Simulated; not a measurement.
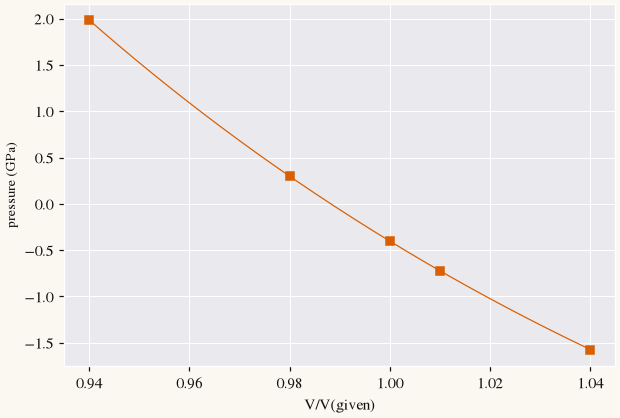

The picture above shows the pressure against V/V(given) for CdI₂, space group P-3m1 (No. 164).

Structure:
```
CELL_PARAMETERS angstrom
4.24400 0.00000 0.00000
-2.12200 3.67541 0.00000
0.00000 0.00000 6.85900
ATOMIC_POSITIONS crystal
Cd 0.00000 0.00000 0.00000
I 0.33333 0.66667 0.24920
I 0.66667 0.33333 0.75080
```

How it was computed, with an electronic-structure code: periodic Kohn-Sham DFT of a crystal at fixed atoms, scaled to the stated factor times the given cell; pressure positive in compression. Level: PBEsol.

```
       setting            value
        method  frozen-core PAW
    relativity           scalar
        k mesh            8×8×5
   occupations      Fermi–Dirac
smearing width          0.03 eV
   wave cutoff           420 eV
       PAW set           soft_2
```

V(given) is 35.66 Å³/atom.

From this curve and the settings, what does the calculation give for the largest field gradient Vzz at the same points?

The largest field gradient Vzz rises from −5.798 1e21 V/m² at V/V(given) 0.94 to −5.657 1e21 V/m² at 1.04.

```
V/V(given)  largest field gradient Vzz (1e21 V/m²)
      0.94                                  -5.798
      0.98                                  -5.744
      1.00                                  -5.718
      1.01                                  -5.698
      1.04                                  -5.657
```

Keep in mind: PAW files made with PBE; field gradient without spin-orbit coupling on heavy atoms; no spin-orbit coupling on heavy atoms; the atomic fractions, and in a volume scan the shape, are frozen while scaling, which makes layered, chain and framework solids too stiff.

Time and hardware: 5 timed runs behind this (inputs of 3 atoms) took 7.8 to 32 s of wall time each (median 11 s), on one thread of Arm Neoverse V2. Launch command: `dft run input.yaml --threads 1 --pin off --max-ram 4096MiB --backend cpu --events-out ev --progress --plain --runs-dir out`. The hosts were shared with other jobs. The program was a development build.
